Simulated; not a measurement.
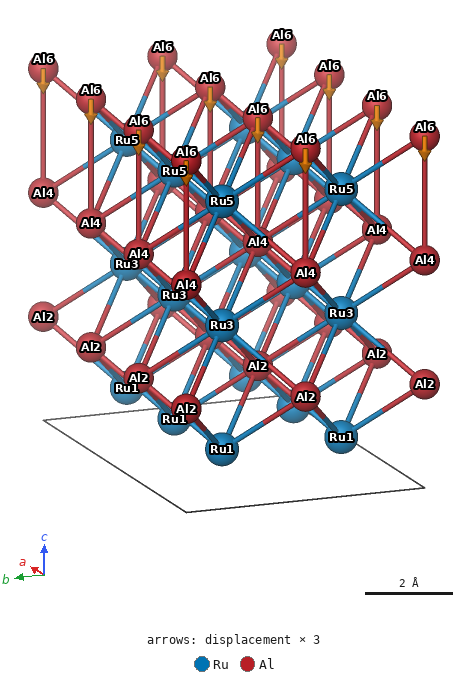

This is a constrained relaxation of a slab of composition AlRu (cut from the Pm-3m phase). The starting structure is drawn; orange arrows show the displacements, magnified 3 times.

The picture is a ball-and-stick view of the 3 × 2 repeat of the cell, outlined in the plane, without the vacuum, seen from a free direction.

Case: clean slab, lower half held. The slab is the (1 0 0) face of AlRu. 3 atoms are held fixed.

Method: DFT PBEsol, scalar-relativistic, plane waves, PAW. Set-up: plane-wave cutoff 420 eV; k-point mesh 10 × 10 × 1; occupations gaussian; smearing width 0.1 eV; no spin polarisation; dipole correction; atoms relaxed in a fixed cell; force threshold 0.03 eV/Å; at most 70 steps.

Question: What did the optimiser do to the structure, and how much energy did it gain?

Answer: Al6 moves most: 0.21 Å along the normal (−c). By element the largest moves are Al 0.21 Å, Ru 0.02 Å. The cell stays as it was. Some distances before and after: Al4–Al6 2.976 → 2.788 Å, Ru5–Al6 2.578 → 2.451 Å, Al4–Ru5 2.578 → 2.603 Å, Ru3–Al4 2.578 → 2.566 Å. Among the angles between lasting bonds that change: Ru5–Al6–Ru5 109.5° → 118.4°, Ru5–Al6–Ru5 70.5° → 74.8°. The energy falls by 0.183 eV per cell of the calculation in 3 accepted moves (4 points after the start). Largest force component left free by the constraints: 1.4 eV/Å at the start, 0.014 eV/Å at the end. 1 step only repeated the SCF at the same geometry.

A run of the PBEsol relaxation behind this (6 atoms in its input) took 3.7 min of wall time on one thread of Intel Xeon at 2.5 GHz (Skylake/Cascade Lake), with a peak memory of 0.47 GiB. Launch command: `dft run input.yaml --threads 1 --pin off --max-ram 2560MiB --backend cpu --events-out ev --progress --plain --runs-dir out`. The host was shared, and the program was a development build.
